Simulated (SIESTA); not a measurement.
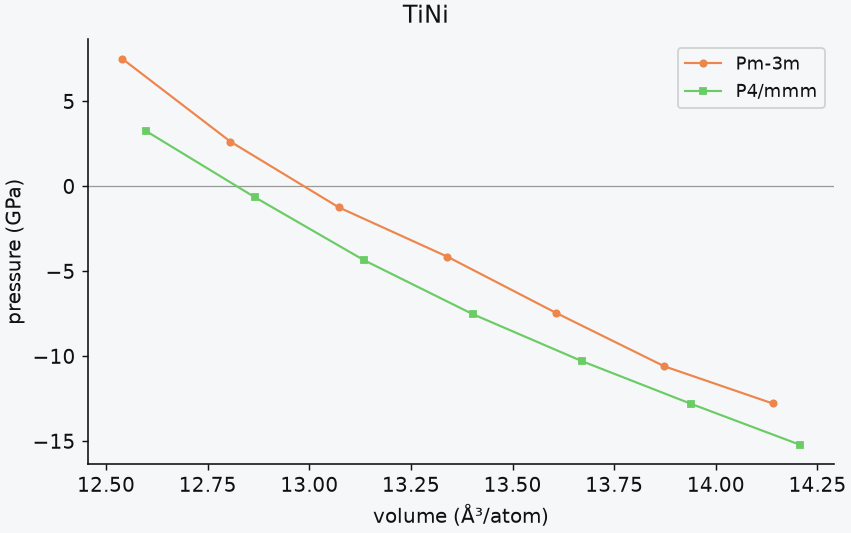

Plotted: pressure against volume, with one curve for each structure, for TiNi.

How it was computed, with SIESTA 5.4.2: DFT in numerical atomic orbitals with pseudopotentials, collinear spins; energies at scaled volumes of the given cell, shape and fractions fixed, counted from the fit's minimum, third-order Birch-Murnaghan fit. Level: PBEsol, collinear spin.

- occupations: Fermi–Dirac
- smearing width: 0.05 eV
- potentials: PseudoDojo 0.4 standard, converted to PSML, two zetas on semicore shells

Settings that differ: Pm-3m: k mesh 9×9×9; P4/mmm: k mesh 10×10×8.

Order the curves by fitted equilibrium volume, smallest first.

Answer. P4/mmm 12.817, Pm-3m 12.999 Å³/atom.

Order the curves by fitted bulk modulus, smallest first.

Answer. Pm-3m 178.4, P4/mmm 186.7 GPa.

Note: mulliken charges mean little with such far-reaching orbitals; short basis over semicore shells.

The computed values:

Pm-3m:
```tsv
volume (Å³/atom)	pressure (GPa)
12.54	7.52
12.81	2.63
13.07	-1.24
13.34	-4.14
13.61	-7.44
13.87	-10.59
14.14	-12.78
```

P4/mmm:
```tsv
volume (Å³/atom)	pressure (GPa)
12.60	3.25
12.87	-0.65
13.13	-4.35
13.40	-7.53
13.67	-10.29
13.94	-12.80
14.21	-15.21
```

Run times: of two timed runs behind this (PBEsol equation of state; inputs of 2 atoms), the shorter took 24 min of wall time and the longer 32 min, on one thread of Arm Neoverse V1 or Intel Xeon 6975P-C (Granite Rapids). The hosts were shared with other jobs, which can slow a run.
